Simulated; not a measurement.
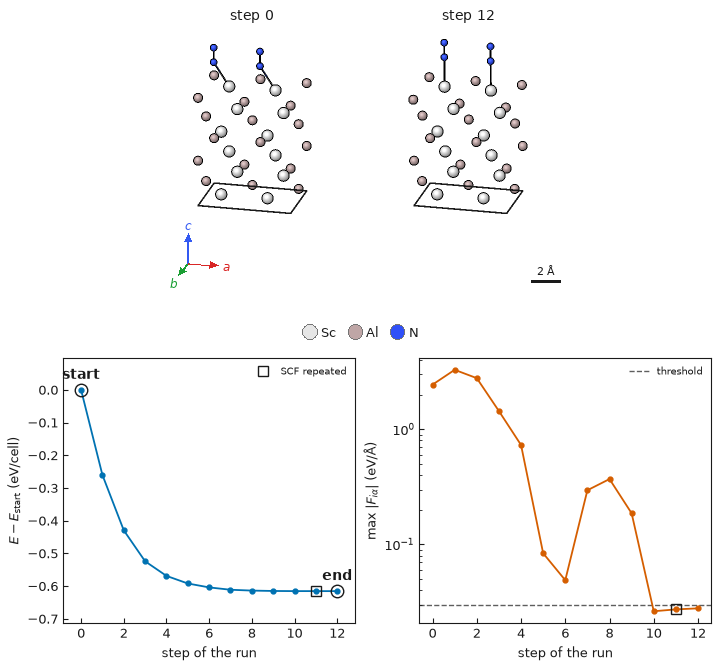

First and last geometry of a constrained relaxation of a slab of composition Sc2Al2N (cut from the Pm-3m phase), with the history of the run. The picture is a ball-and-stick view of the 2 × 1 repeat of the cell, outlined in the plane, without the vacuum, seen from a free direction.

Case: N2 put at a bridge Al-Sc site. The slab is the (1 1 0) face of ScAl with N2 on it. 4 atoms are held fixed.

Computed with an electronic-structure code, DFT PBE, scalar-relativistic, plane waves, PAW. Set-up: plane-wave cutoff 420 eV; k-point mesh 9 × 6 × 1; occupations gaussian; smearing width 0.1 eV; no spin polarisation; dipole correction; atoms relaxed in a fixed cell; force threshold 0.03 eV/Å; at most 70 steps.

### Read the history and describe the run.

It converged. The largest move is that of an N atom, 1.23 Å within the plane. By element the largest moves are N 1.23 Å, Al 0.26 Å, Sc 0.21 Å. The cell stays as it was. Some distances before and after: N–Sc 2.626 → 2.277 Å, Sc–Sc 3.507 → 3.369 Å, Sc–Sc 3.344 → 3.273 Å, Sc–Sc 3.344 → 3.397 Å. Among the angles between lasting bonds that change: Sc–N–N 146.1° → 179.0°. Over 11 accepted moves (12 points after the start) the energy falls by 0.615 eV per cell of the calculation. The largest force component goes from 2.4 to 0.028 eV/Å. 1 step only repeated the SCF at the same geometry.

Limits of the set-up: the periodic images lie only 3.4 Å apart, so the values are limited by the cell's size.

Time and hardware: the PBE relaxation behind this (10 atoms in its input) took 12 min of wall time on one thread of Arm Neoverse V2, with a peak memory of 0.76 GiB. Launch command: `dft run input.yaml --threads 1 --pin off --max-ram 2560MiB --backend cpu --events-out ev --progress --plain --runs-dir out`. The host was shared, so the time is rough. The program was a development build.
